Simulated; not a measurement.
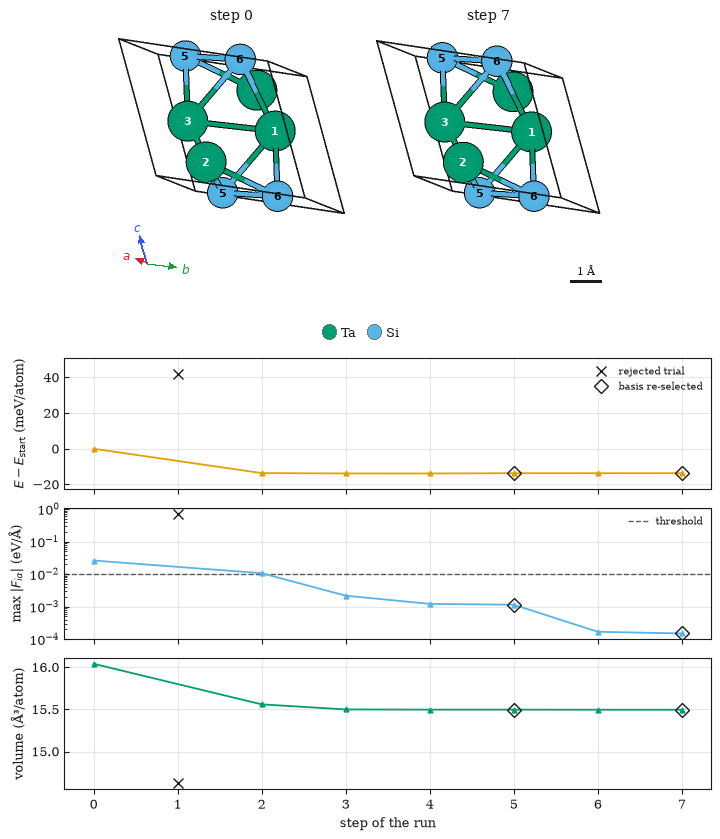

First and last geometry of a relaxation of crystalline Ta$_{2}$Si (set up in I4/mcm), with the history of the run. Style: ball-and-stick. Shown: the cell of the calculation, from a free direction.

Case: relaxed functional: LDA.

All numbers below come from DFT LDA, scalar-relativistic, plane waves, PAW. Settings: plane-wave cutoff 420 eV; k-point mesh 10 × 10 × 10; occupations gaussian; smearing width 0.1 eV; no spin polarisation; cell and atoms relaxed; force threshold 0.01 eV/Å; at most 60 steps.

### Read the history and describe the run.

It converged. The largest moves relative to the cell, 0.006 Å, are those of Ta atoms. Si stays in place. The drawn cell changes as follows: a = b = c 5.044 → 4.983 Å (−1.2 %), α 104.5° → 104.6°, β 104.5° → 104.6°, γ 120.0° → 119.7°; the volume changes by −3.4 %. Among the contacts that change: Ta–Ta 2.857 → 2.808 Å, Ta–Ta 3.267 → 3.226 Å, Ta–Ta 3.233 → 3.196 Å, Si–Ta 2.632 → 2.602 Å. The space group stays I4/mcm (No. 140). The energy falls by 13.7 meV per atom in 4 accepted moves (7 points after the start). The largest force component goes from 0.026 to 0.00015 eV/Å. The pressure goes from −7.62 to 0.00 GPa. The line search rejected the trial step at point 1 of the run, counted from 0. The SCF was repeated twice at an unchanged geometry on a basis and grid sized afresh for the cell, which shifted the energy by 0.1 meV per atom at most.

| step | E − E(0), meV/atom | largest force component, eV/Å | pressure, GPa | volume, Å³/atom | note |
| --- | --- | --- | --- | --- | --- |
| 0 | 0.00 | 0.0262 | -7.62 | 16.041 |  |
| 1 | 42.04 | 0.7156 | 15.16 | 14.621 | rejected |
| 2 | -13.64 | 0.0107 | -0.96 | 15.559 |  |
| 3 | -13.85 | 0.0022 | -0.04 | 15.499 |  |
| 4 | -13.85 | 0.0012 | 0.00 | 15.497 |  |
| 5 | -13.71 | 0.0011 | -0.01 | 15.497 | same geometry, new basis |
| 6 | -13.71 | 0.0002 | 0.00 | 15.496 |  |
| 7 | -13.71 | 0.0001 | 0.00 | 15.496 | same geometry, new basis |

The LDA cell relaxation behind this (6 atoms in its input) took 5.1 min on one thread of Arm Neoverse N1, with a peak memory of 0.52 GiB. Command: `dft run input.yaml --threads 1 --pin off --max-ram 2560MiB --backend cpu --events-out ev --progress --plain --runs-dir out`. The host was shared with other jobs. The program was a development build.
